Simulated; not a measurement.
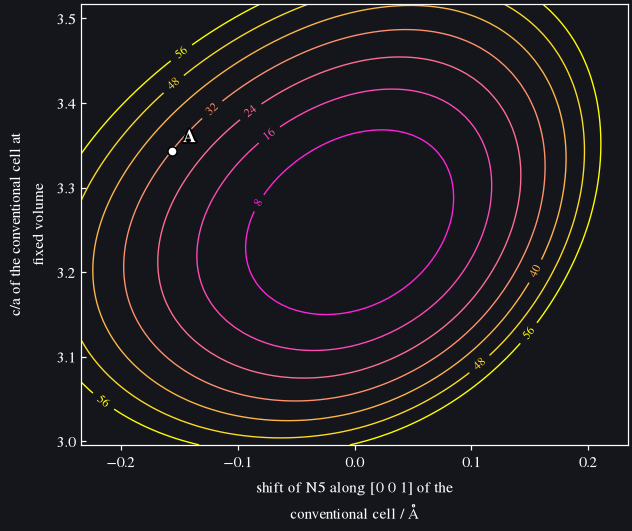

In₃GaN₄ (P3m1, No. 156; 8 atoms in the cell). The energy is mapped over a free internal coordinate and the cell. Coordinates scanned: (1) shift of N5 along [0 0 1] of the conventional cell, Cartesian (0 0 1), its symmetry partners moved as symmetry demands (measured in the relaxed cell); (2) c/a of the conventional cell at fixed volume. Nothing is relaxed (all other coordinates fixed). The grid has 7 × 7 points. Points are written as (first, second). All energies are given in meV/atom relative to the lowest grid point. Computed with DFT PBE, scalar-relativistic, plane waves, PAW. Settings: cutoff 520 eV, k-mesh 15×15×4 in the order of the run's cell vectors, gaussian smearing 0.15 eV, no spin polarisation.

Drawn: contour lines labelled in meV/atom (none above 56), the point A. Between grid points the surface is interpolated.

**Is A at rest? If not, where is it pushed?**

A, at (−0.156 Å, 3.343), is not a stationary point. The computed force is 280 meV/atom for each Å towards larger values of the first coordinate and 164 meV/atom for each unit towards smaller values of the second coordinate.

PAW datasets: the set soft_1.

The run behind this (8 atoms in its input) took 19 min of wall time on 4 threads of Arm Neoverse V1. The command was `dft run input.yaml --threads 4 --pin off --max-ram 8192MiB --backend cpu --events-out ev --progress --plain --runs-dir out`. The host was shared with other jobs. The program was a development build.
